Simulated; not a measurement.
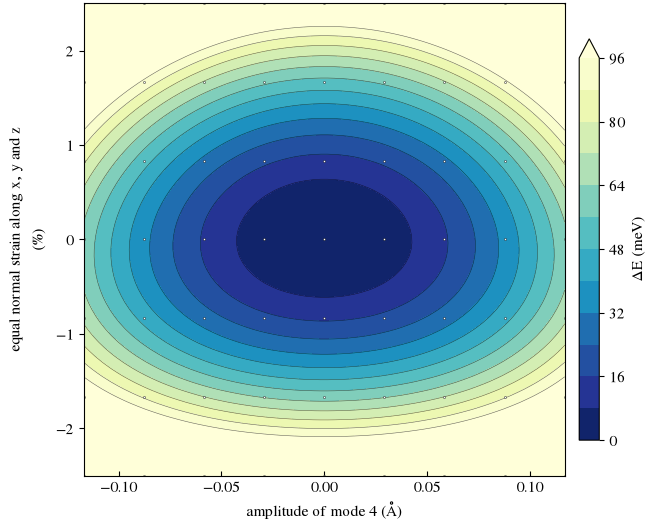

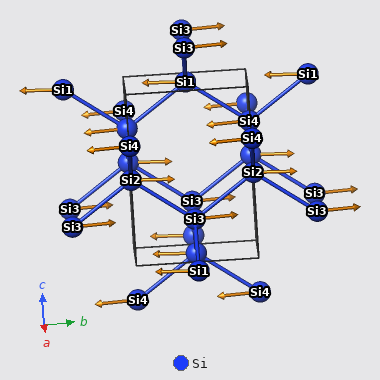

Energy landscape of Si (Fd-3m, No. 227; 4 atoms in the cell). The energy is mapped over a normal mode and a strain (zone-centre modes of the 4-atom cell of this scan, which folds in the wave vector (0, 1/2, 1/2) of the primitive cell) (x, y and z along the cube axes). The first coordinate is: amplitude of mode 4 (145 cm⁻¹), largest displacement in the unstrained cell; the second: equal normal strain along x, y and z. Nothing is relaxed (the pattern is fixed in fractional coordinates). The grid has 9 × 7 points; 35 points were computed and 28 follow by symmetry. Points are written as (first, second). Energies: meV per cell, counted from the lowest grid point. The calculation used DFT PBE, scalar-relativistic, plane waves, PAW. Settings: cutoff 420 eV, k-mesh 8×8×6 in the order of the run's cell vectors, gaussian smearing 0.05 eV, no spin polarisation.

Drawn: filled contours, dots at the grid points, one colour for all values above the top of the scale. Between grid points the surface is interpolated. The second picture is the structure at the lowest point

> Describe this landscape.

The lowest grid point is at (0.000 Å, 0.00 %). It is the only kind of minimum in the scanned range. The highest grid point, (−0.117 Å, 2.50 %), lies 195 meV above the lowest. The gap on the k-mesh is 0.6 eV at the lowest point and runs from 0.4 to 0.7 eV over the map.

Grid values (meV):

| second ↓, first → | −0.117 | −0.088 | −0.059 | −0.029 | 0.000 | 0.029 | 0.059 | 0.088 | 0.117 |
| --- | --- | --- | --- | --- | --- | --- | --- | --- | --- |
| 2.50 | 195 | 161 | 136 | 122 | 117 | 122 | 136 | 161 | 195 |
| 1.67 | 127 | 94 | 72 | 58 | 53 | 58 | 72 | 94 | 127 |
| 0.83 | 81 | 51 | 30 | 18 | 13 | 18 | 30 | 51 | 81 |
| 0.00 | 62 | 34 | 15 | 4 | 0 | 4 | 15 | 34 | 62 |
| −0.83 | 70 | 45 | 28 | 18 | 15 | 18 | 28 | 45 | 70 |
| −1.67 | 109 | 87 | 72 | 64 | 61 | 64 | 72 | 87 | 109 |
| −2.50 | 180 | 162 | 149 | 142 | 140 | 142 | 149 | 162 | 180 |

The input of one point:

```yaml
crystal:
  lattice:
    - [0.0, -2.7347607592, -2.7347607592]
    - [0.0, 2.7347607592, -2.7347607592]
    - [5.4695215184, 0.0, 0.0]
  atoms:
    - { symbol: Si, position: [0.5, 0.5, 0.0] }
    - { symbol: Si, position: [0.0, 0.0, 0.5] }
    - { symbol: Si, position: [1.0, 0.5, 0.25] }
    - { symbol: Si, position: [0.5, 0.0, 0.75] }
basis:
  ecutwfc: 420
kpoints:
  mp_grid: { grid: [8, 8, 6] }
hamiltonian:
  xc: pbe
  pseudopotentials: { kind: paw, paw: { folder: soft_1 } }
scf:
  occupations: { method: gaussian, width: 0.05 }
output:
  forces: true
  stress: true
  eigenvalues: true
```

Each point was launched as `dft run input.yaml --threads 1 --pin off --max-ram 2048MiB --backend cpu --events-out ev --progress --plain --runs-dir out`. The whole map (35 points run) took 10 min on 1 thread of Arm Neoverse N1, with other jobs on the host.
